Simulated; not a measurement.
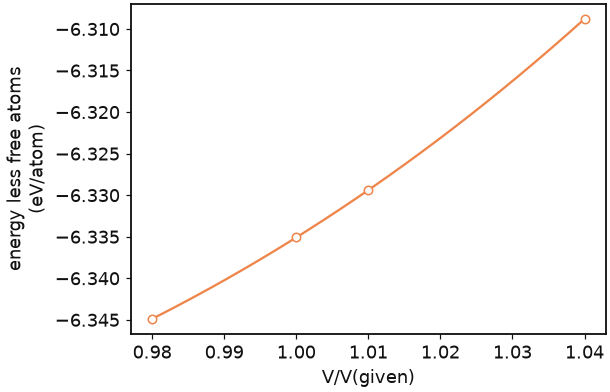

The figure shows the energy less free atoms against V/V(given).

Calculation: periodic Kohn-Sham DFT of a crystal at fixed atoms, scaled to the stated factor times the given cell; pressure positive in compression, energy less spherical unpolarised free atoms. Level: LDA.

Question: For which of these solids was it computed?
A. Li₃Sb, Fm-3m (No. 225), 17.6 Å³/atom
B. CaF₂, Fm-3m (No. 225), 13.6 Å³/atom
C. TiZn₃, Pm-3m (No. 221), 15.2 Å³/atom

Answer: B, CaF₂: energy less free atoms from −6.3449 eV/atom to −6.3088 eV/atom. The others give: Li₃Sb, energy less free atoms from −3.4342 eV/atom to −3.4093 eV/atom; TiZn₃, energy less free atoms from −3.5111 eV/atom to −3.4269 eV/atom.

For CaF₂, limits of the calculation: the volumes run don't bracket the minimum of the energy, so any equilibrium value is extrapolated.

For Li₃Sb, limits of the calculation: no spin-orbit coupling on heavy atoms; the volumes run don't bracket the minimum of the energy, so any equilibrium value is extrapolated.

For TiZn₃, limits of the calculation: the volumes run don't bracket the minimum of the energy, so any equilibrium value is extrapolated.

Run times: 14 timed runs behind this (inputs of 3 to 4 atoms) needed 6.3 to 62 s of wall time each (median 14 s), on one thread of various Arm Neoverse and Intel Xeon processors. Launch command: `dft run input.yaml --threads 1 --pin off --max-ram 4096MiB --backend cpu --events-out ev --progress --plain --runs-dir out`. The hosts were shared with other jobs. The program was a development build.
